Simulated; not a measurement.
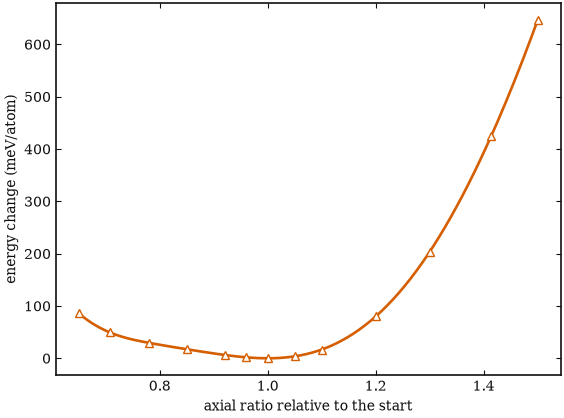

Figure. Energy change against relative axial ratio for YN, space group F-43m (No. 216).

The energy change is 86 meV/atom at relative axial ratio 0.650 and 646 meV/atom at 1.500; the lowest computed point is at relative axial ratio 1.000 (0 meV/atom), in a single well.

Calculation: deformation of a crystal at fixed volume, lengths along the axis scaled against those across it, fractional coordinates fixed, by plane-wave density functional theory with PAW datasets, free energies less that of the undisturbed cell; scalar-relativistic. Level: PBE, no spin polarisation.

- wave cutoff: 420 eV
- k mesh: 10×10×10
- occupations: Gaussian
- smearing width: 0.05 eV
- k shift: (0, 0, 0) (mesh steps)
- start: as given
- path: tetragonal
- axis direction: (0, 0, 1) (Cartesian unit vector)

Structure:
```
CELL_PARAMETERS angstrom
0.00000 2.64799 2.64799
2.64799 0.00000 2.64799
2.64799 2.64799 0.00000
ATOMIC_POSITIONS crystal
Y 0.00000 0.00000 0.00000
N 0.75000 0.75000 0.75000
```

Limits of the calculation: gap closes along the scan on a mesh chosen for the insulator; reference crystal is not relaxed.

Time and hardware: 13 of the runs behind this (PBE single point; inputs of 2 atoms) took 2.1 to 4.5 s of wall time each (median 4 s), on one thread (processor not recorded). The program was a development build.
